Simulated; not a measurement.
Consider SbPd.

```
CELL_PARAMETERS angstrom
3.35757 0.00000 0.00000
0.00000 3.35757 0.00000
0.00000 0.00000 3.35757
ATOMIC_POSITIONS crystal
Sb 0.50000 0.50000 0.50000
Pd 0.00000 0.00000 0.00000
```

Space group Pm-3m; computed without spin polarisation.

These are results of DFT PBEsol, scalar-relativistic, plane waves, PAW, not measurements.

> What can the converged valence pseudo-density and electron localisation function tell about the bonding?

Sb–Pd (2.91 Å): ρ is about 0.27 e/Å³ halfway; the ELF is about 0.30 at the midpoint; no shared electron pair shows on this line.

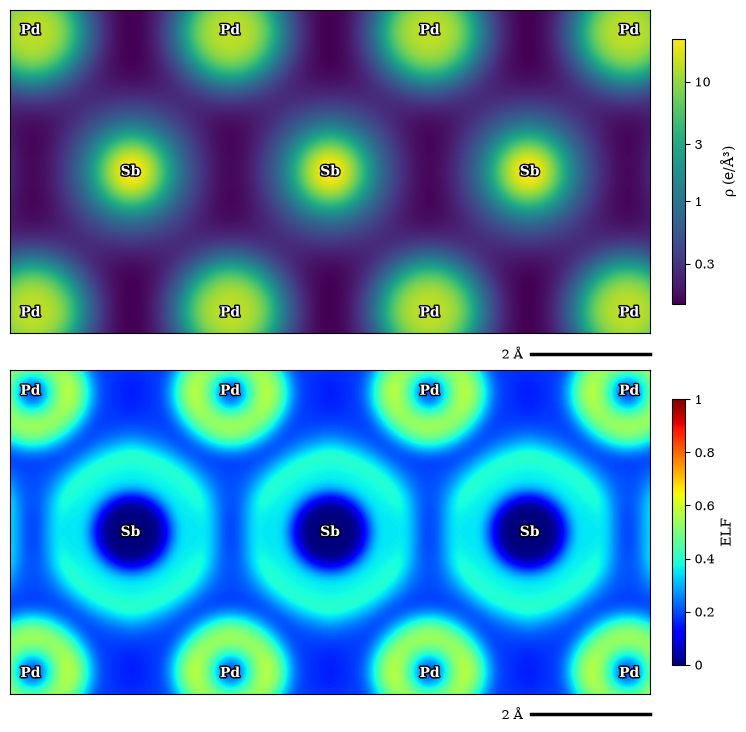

Computed valence pseudo-density and electron localisation function on the (011) plane of the conventional cell, in this order. 

In a PAW calculation such maps are meaningful between the atoms, not at the nuclei.

Cost: the PBEsol cell relaxation behind this (2 atoms in its input) took 9.6 s of wall time on one thread of Intel Xeon Platinum 8488C (Sapphire Rapids), with a peak memory of 0.43 GiB. The host was shared, and the program was a development build.
